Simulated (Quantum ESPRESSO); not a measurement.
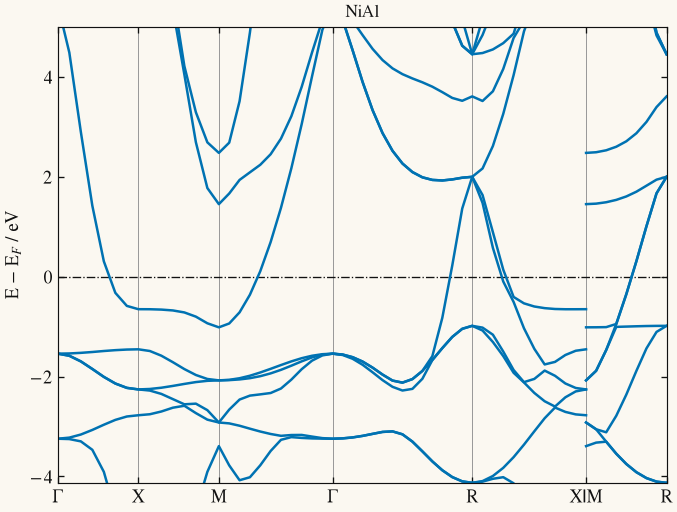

Band structure of CsCl-type NiAl, space group Pm-3m (No. 221), 2 atoms in the cell (cubic a = 2.881 Å). Method: PBEsol, GBRV 1.5 PBEsol, collinear spin, ferromagnetic start that ends with little or no moment, no spin-orbit coupling, 9×9×9 k mesh, 612 eV cutoff, Fermi-Dirac smearing of 0.05 eV (Quantum ESPRESSO). Energies are counted from the Fermi level.

A metal: 2 bands cross the Fermi level along this path. Bands cross the Fermi level on Γ–X, M–Γ, Γ–R, R–X and M–R, and not on X–M.

The cell is at −3 GPa in this functional. Bands are joined in order of energy, so crossings between the computed points show as kinks or gaps.

Run time: the PBEsol band structure behind this (2 atoms in its input) took 19 s (wall time) on 2 MPI ranks of Arm Neoverse V2. The host was shared, so the time is rough. Quantum ESPRESSO was version 7.5.
